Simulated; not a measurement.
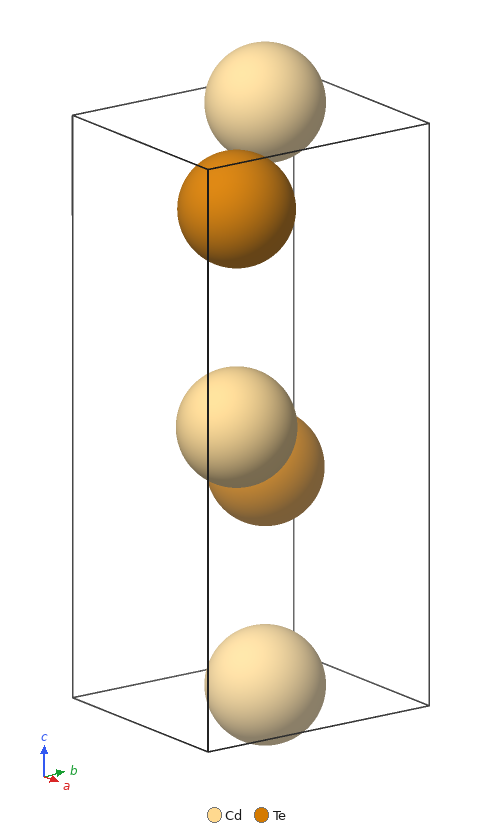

Figure: spheres-only view slightly off an axis. The lines enclose the conventional unit cell; boundary atoms appear with their images.

The lattice constants are a = 4.631 Å, b = 4.631 Å, c = 7.592 Å, α = 90.00°, β = 90.00°, γ = 120.00°.

What is the formula unit?

Answer. CdTe. The cell holds 2 Cd, 2 Te, counting shared atoms by their share.

Give the space group.

Answer. P6_3mc (No. 186), with Cd on 2b and Te on 2b.

Name the structure type.

Answer. Wurtzite.

It derives from a structure listed in the Materials Project. Earlier steps of the study may have refined or changed the cell and positions. A calculation with the program used it as input.

Time and hardware: the r2SCAN single point behind this took 63 s on one thread of Intel Xeon Platinum 8259CL (Skylake/Cascade Lake). Shared host; development build.
